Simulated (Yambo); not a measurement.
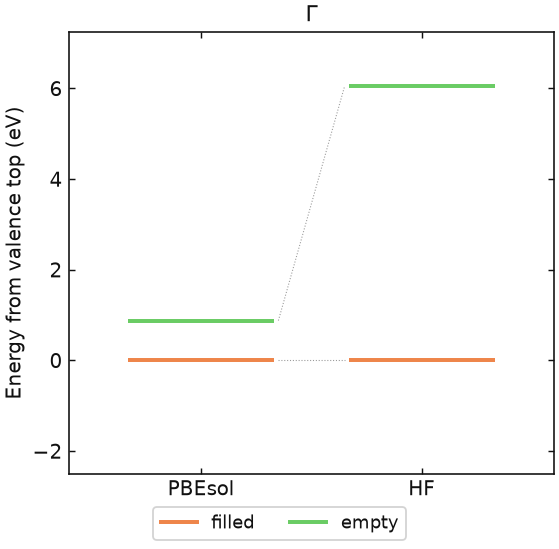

Levels at Γ in PBEsol and in HF, each set counted from its own valence top. Only the states that were corrected are drawn, so degenerate partners can be missing.

System: a single layer of P, 4 atoms in the cell; a = 3.28 Å, b = 34.86 Å, c = 4.63 Å, α = 90.00°, β = 90.00°, γ = 90.00°. Starting point: PBEsol, PseudoDojo 0.4.1 SR PBEsol standard, no spin polarisation, no spin-orbit coupling, 4×1×4 k mesh, 599 eV cutoff, fixed occupations (Yambo 5.3.0). Many-body step: HF with cutoff of exchange and Vxc 44 Ry.

By how much does the gap open?

Answer. Over the k points that were corrected, the smallest gap goes from 0.88 eV in PBEsol (direct at Γ) to 6.05 eV in HF (direct at Γ), a change of +5.17 eV (+587 %).

```csv
k point,PBEsol direct gap (eV),HF direct gap (eV)
Γ,0.88,6.05
```

Hartree-Fock has no screening and overstates gaps by far. The k mesh is coarse (spacing up to 0.48 Å⁻¹), so the values aren't converged.

Timing: the Yambo run behind this (4 atoms in its input) took 1.2 s (wall time) on one thread of Intel Xeon 6975P-C (Granite Rapids). The host was shared with other jobs, which can slow a run. The ground-state run before it isn't counted.
